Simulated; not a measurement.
Cell and atoms:

```cif
data_structure
_symmetry_space_group_name_H-M 'P 1'
_symmetry_Int_Tables_number 1
_cell_length_a 4.1077
_cell_length_b 6.0704
_cell_length_c 4.1077
_cell_angle_alpha 90.000
_cell_angle_beta 90.000
_cell_angle_gamma 90.000
_cell_volume 102.43
loop_
_atom_site_label
_atom_site_type_symbol
_atom_site_fract_x
_atom_site_fract_y
_atom_site_fract_z
_atom_site_occupancy
Zn1 Zn 0.00000 0.00000 0.00000 1
Zn2 Zn 0.50000 0.00000 0.50000 1
Se1 Se 0.00000 0.75372 0.54260 1
Se2 Se 0.50000 0.24628 0.04260 1
```

Question: What does this file describe?

Answer: The solid is ZnSe. It takes space group Pmn2_1 (No. 31) on a primitive orthorhombic lattice. One cell contains 2 Zn, 2 Se, 4 atoms in all. Each Zn has four Se in a distorted tetrahedral arrangement at 2.40 to 2.68 Å. The neighbours of Se are four Zn at 2.40 to 2.68 Å. The bonds build ZnSe layers parallel to (010).

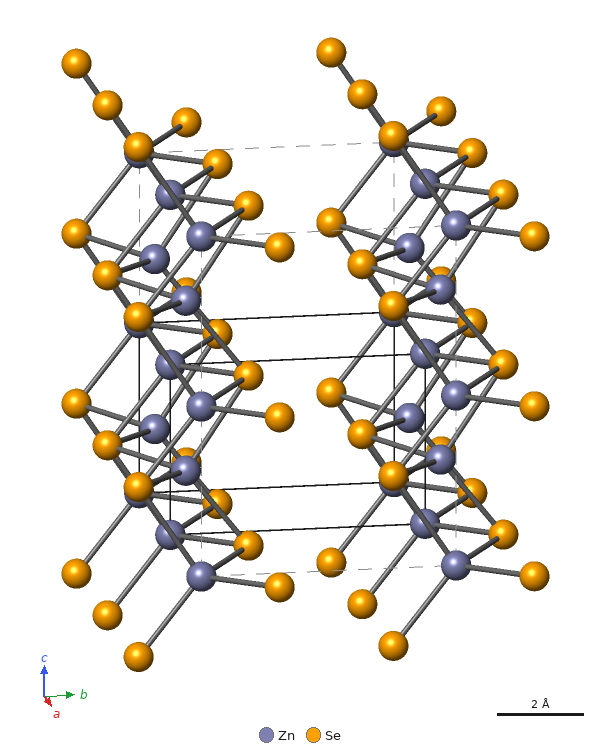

Structure drawing (ball-and-stick), viewed slightly off an axis. The picture spans 2×1×2 cells, one conventional unit cell being drawn with solid lines. A few atoms beyond the faces are included.

The cell started as a structure listed in the Materials Project. The cell was then strained or its atoms displaced on purpose. An electronic-structure calculation with the program was run on it.

Cost: the PBE+D3(BJ) single point behind this (4 atoms in its input) needed 10 s of wall time on one thread (processor not recorded). The program was a development build.
